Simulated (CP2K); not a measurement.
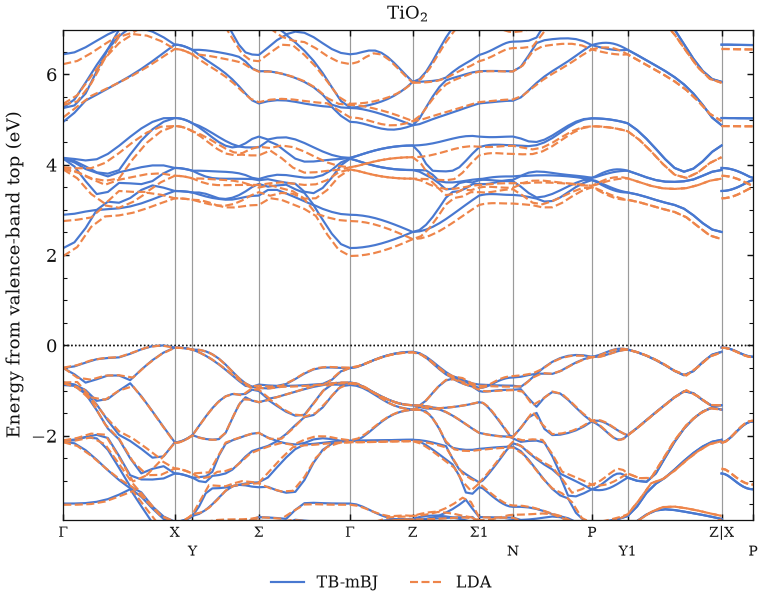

Band structures of anatase TiO₂, space group I4_1/amd, 6 atoms in the primitive cell (a = 3.784 Å, c = 9.515 Å (tetragonal axes)), by two methods on the same cell. Each is counted from its own valence-band top.

> How do the methods compare?

TB-mBJ gives a gap of 2.16 eV along the path and LDA gives a gap of 1.98 eV along the path.

Settings. TB-mBJ: POTENTIAL_UZH Ti GTH-PBE-q12, O GTH-PBE-q6; TZVP-MOLOPT-PBE-GTH basis, no spin polarisation, no spin-orbit coupling, 10×10×10 k mesh, Fermi-Dirac smearing of 0.01 eV (CP2K 2026.2). LDA: GTH_POTENTIALS Ti GTH-PADE-q12, O GTH-PADE-q6; TZVP-MOLOPT-PBE-GTH basis, no spin polarisation, no spin-orbit coupling, 10×10×10 k mesh, Fermi-Dirac smearing of 0.05 eV (CP2K 2026.2).

In reduced coordinates of the cell that was run, X is (−0.5, 0.5, 0), Y is (−0.5, 0.5, −0.079), Σ is (−0.29, 0.29, −0.29), Z is (0.5, 0.5, −0.5), Σ1 is (0.29, 0.71, −0.71), N is (0, 0.5, −0.5), P is (−0.25, 0.75, −0.25) and Y1 is (0.079, 0.921, −0.5). The basis of atomic orbitals isn't converged, which shifts gaps and empty levels. LDA, GGA and most meta-GGA functionals understate gaps. TB-mBJ: this is a model potential without an energy functional, so only levels have meaning. TB-mBJ: the potentials were made for another functional.

Wall time of the runs with 6 atoms in the input: LDA band structure, 3.4 min; TB-mBJ band structure, 21 min. They ran on 2 MPI ranks of Arm Neoverse N1. Launch command: `OMP_NUM_THREADS=1 mpirun -n 2 cp2k.psmp -i tio2_bands.inp -o tio2_bands.out`. The times give a sense of scale, and aren't a controlled comparison. The hosts were shared, so the times are rough.
